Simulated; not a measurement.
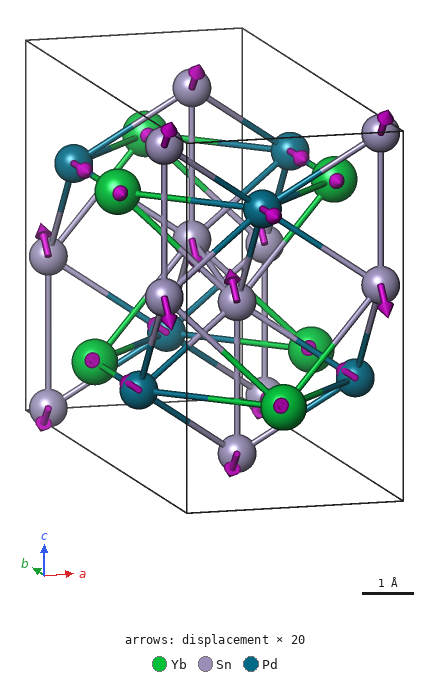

A relaxation of crystalline YbSn₂Pd (set up in Cmcm). The starting structure is drawn; purple arrows show the displacements (the part carried along by the change of the cell is left out), 20 times their true length.

A ball-and-stick model of the conventional cell (2 times the calculation's cell), seen slightly off an axis. Lengths and directions refer to the drawn axes.

All numbers below come from an electronic-structure code, DFT PBEsol, scalar-relativistic, plane waves, PAW; settings changed.

The input:
```yaml
crystal:
  lattice:
    - [2.21934905, -5.56141582, 0.0]
    - [2.21934905, 5.56141582, 0.0]
    - [0.0, 0.0, 7.40853227]
  atoms:
    - { symbol: Yb, position: [0.57101, 0.42899, 0.75] }
    - { symbol: Yb, position: [0.42899, 0.57101, 0.25] }
    - { symbol: Sn, position: [0.85976, 0.14024, 0.54483] }
    - { symbol: Sn, position: [0.14024, 0.85976, 0.04483] }
    - { symbol: Sn, position: [0.14024, 0.85976, 0.45517] }
    - { symbol: Sn, position: [0.85976, 0.14024, 0.95517] }
    - { symbol: Pd, position: [0.29772, 0.70228, 0.75] }
    - { symbol: Pd, position: [0.70228, 0.29772, 0.25] }
basis:
  ecutwfc: 420
  ecutrho_ratio: 8
kpoints:
  mp_grid: { grid: [8, 8, 4] }
hamiltonian:
  xc: pbesol
scf:
  occupations: { method: gaussian, width: 0.05 }
output:
  forces: true
  eigenvalues: true
  stress: true
relax:
  adjacent_minimum: "off"
  f_tol: 0.005
  max_steps: 80
  cell: { stress_tol: 0.05 }
```

Launched with:
```bash
dft run input.yaml --threads 8 --pin off --max-ram 14336MiB --backend cpu --events-out ev --progress --plain --runs-dir out
```

Atoms of which element are displaced furthest, and by how much?

Palladium: up to 0.053 Å, against 0.039 Å for tin.

Describe the change and its energy.

The largest moves relative to the cell, 0.053 Å, are those of Pd7 and Pd8. Pd7 goes along −b. By element the largest moves are Pd 0.053 Å, Sn 0.039 Å, Yb 0.022 Å. Cell: a 4.439 → 4.409 Å (−0.7 %), b 11.123 → 11.030 Å (−0.8 %), c 7.409 → 7.252 Å (−2.1 %). Volume −3.6 %. Near-neighbour distances that change, for instance: Sn3–Sn5 3.190 → 3.098 Å, Yb1–Sn4 3.208 → 3.134 Å, Yb1–Pd7 3.040 → 2.983 Å, Sn3–Pd7 2.777 → 2.756 Å. The space group stays Cmcm (No. 63). Over 6 accepted moves (7 points after the start) the energy falls by 65.1 meV per cell of the calculation. Largest force component: 0.14 eV/Å at the start, 0.0015 eV/Å at the end. The pressure goes from −2.35 to 0.00 GPa. At 1 point the geometry stayed and the basis and grid were re-selected for the new cell (energy shift of 2.2 meV per cell of the calculation at most each time).

Limits of the set-up: 4f states are treated without a Hubbard U.

Run time: the run behind this (8 atoms in its input) took 71 s on 8 threads of Arm Neoverse V2, with a peak memory of 1.6 GiB. The host was shared, and the program was a development build.
